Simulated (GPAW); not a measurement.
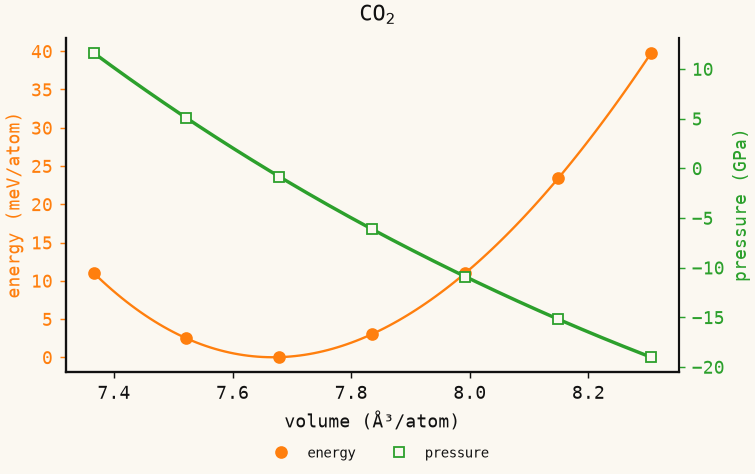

The plot gives the computed energy and pressure against volume for CO₂, space group I-42d (No. 122).

Cell as given: a = 4.109 Å, b = 4.109 Å, c = 4.109 Å, α = 122.55°, β = 122.55°, γ = 85.63°; 6 atoms.

Computed with GPAW 26.7.0: PAW DFT in plane waves, on a grid or in atomic orbitals, no spin polarisation; energies at scaled volumes of the given cell, shape and fractions fixed, counted from the fit's minimum, third-order Birch-Murnaghan fit. Level: PBEsol.

k mesh 9×9×9; occupations Fermi–Dirac; smearing width 0.05 eV; potentials PAW data sets made by gpaw setup for the functional; wave cutoff 800 eV; program settings basis pw.

Question: How stiff is the solid, and where is its volume at rest?

Answer: A third-order Birch–Murnaghan fit gives V0 = 7.67 Å³/atom, B0 = 276 GPa and B′ = 4.2.

Question: What does the pressure do across the range?

Answer: It falls from 11.63 GPa at volume 7.3655 Å³/atom to −19.03 GPa at 8.3058 Å³/atom, and changes sign near 7.66 Å³/atom.

Keep in mind: shape and atomic fractions are frozen while scaling, which makes layered, chain and framework solids too stiff.

The computed values:

| volume (Å³/atom) | energy (meV/atom) | pressure (GPa) |
| --- | --- | --- |
| 7.3655 | 11.02 | 11.63 |
| 7.5222 | 2.46 | 5.06 |
| 7.6789 | 0.02 | −0.85 |
| 7.8356 | 3.05 | −6.15 |
| 7.9924 | 10.99 | −10.91 |
| 8.1491 | 23.45 | −15.20 |
| 8.3058 | 39.80 | −19.03 |

Cost: the PBEsol equation of state behind this (6 atoms in its input) took 4.3 min of wall time on 4 MPI ranks of Arm Neoverse V2. The host was shared with other jobs.
